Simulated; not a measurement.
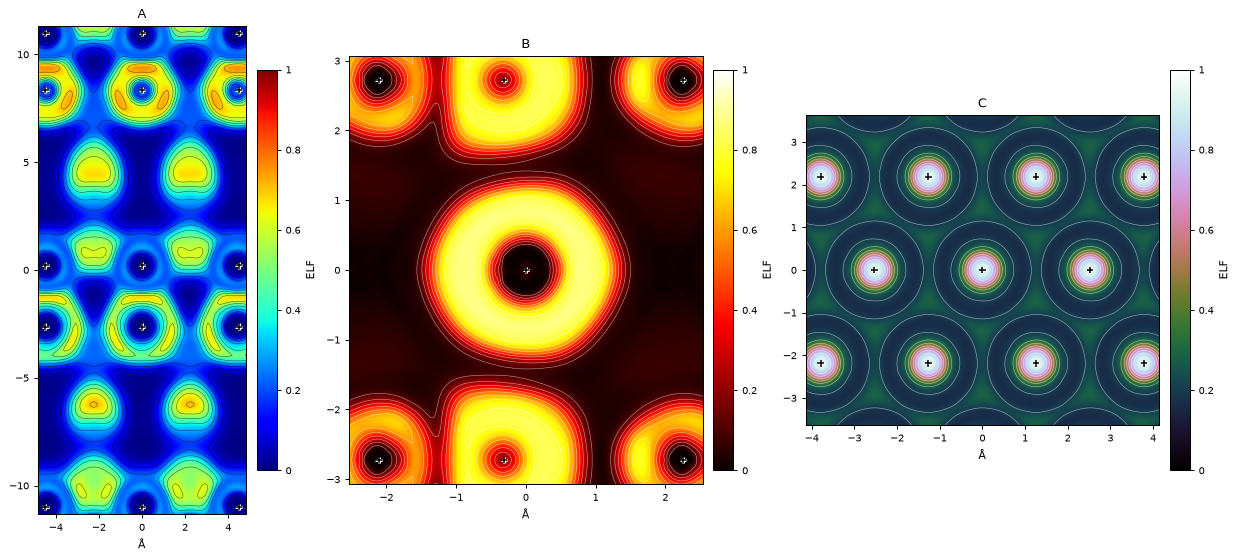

The electron localisation function of 3 systems, each on a plane through atoms (crosses mark nuclei in the plane).

Method: DFT r2SCAN, scalar-relativistic, plane waves, PAW.

System 1: In₂SbAs, the (010) plane of the conventional cell. Space group R3m; a cell that goes back to a database of computed crystals (as listed there, or changed since), not necessarily the ambient phase.

```
In Sb As
1.0
     4.47986    0.00000    0.00000
    -2.23993    3.87967    0.00000
     0.00000    0.00000   21.97536
In Sb As
6 3 3
Direct
  0.66667 0.33333 0.32844
  0.33333 0.66667 0.66177
  0.00000 0.00000 0.99511
  0.33333 0.66667 0.17129
  0.00000 0.00000 0.50463
  0.66667 0.33333 0.83796
  0.33333 0.66667 0.04224
  0.00000 0.00000 0.37558
  0.66667 0.33333 0.70891
  0.66667 0.33333 0.20802
  0.33333 0.66667 0.54136
  0.00000 0.00000 0.87469
```

System 2: Cu, the (001) plane of the conventional cell. Space group P6₃/mmc; a cell that goes back to a database of computed crystals (as listed there, or changed since), not necessarily the ambient phase; computed without spin polarisation.

```
CELL_PARAMETERS angstrom
2.52934 0.00000 0.00000
-1.26467 2.19047 0.00000
0.00000 0.00000 8.26394
ATOMIC_POSITIONS crystal
Cu 0.00000 0.00000 0.00000
Cu 0.33333 0.66667 0.25000
Cu 0.00000 0.00000 0.50000
Cu 0.66667 0.33333 0.75000
```

System 3: BaTiO₃, the (110) plane of the conventional cell. Space group P4mm; a structure from a database of computed crystals, not necessarily the ambient phase; changed on purpose from its base cell (biaxial strain in the a-b plane, c and atoms relaxed: -3.0 %); computed pressure about 5 GPa in this cell; computed without spin polarisation.

```
Ba Ti O
1.0
     3.85357    0.00000    0.00000
     0.00000    3.85357    0.00000
     0.00000    0.00000    4.36981
Ba Ti O
1 1 3
Direct
  0.50000 0.50000 0.60100
  0.00000 0.00000 0.11790
  0.00000 0.50000 0.05592
  0.50000 0.00000 0.05592
  0.00000 0.00000 0.52926
```

**Which map belongs to which system?**

Panel A is system 1, In₂SbAs: the plane holds In, Sb and As. In–As (2.65 Å): the ELF peaks at about 0.75 between the atoms. Panel B is system 3, BaTiO₃: the plane holds Ba, Ti and O. Ti–O (1.80 Å): the ELF peaks at about 0.80 in the valence shell of O, 0.5 Å from its nucleus, and is about 0.30 at the midpoint: no localised pair shows between them. Panel C is system 2, Cu: the plane holds Cu. Cu–Cu (2.53 Å): the ELF is about 0.20 at the midpoint; no shared electron pair shows on this line.

Of two of the runs behind this (r2SCAN cell relaxation; inputs of 4 to 5 atoms), the shorter took 50 s of wall time and the longer 7.3 min, on one thread of AMD EPYC 9R45 (Zen 5) or Intel Xeon at 2.5 GHz (Skylake/Cascade Lake). Launch command: `dft run input.yaml --threads 1 --pin off --max-ram 2560MiB --backend cpu --events-out ev --progress --plain --runs-dir out`. The hosts were shared, and the program was a development build.
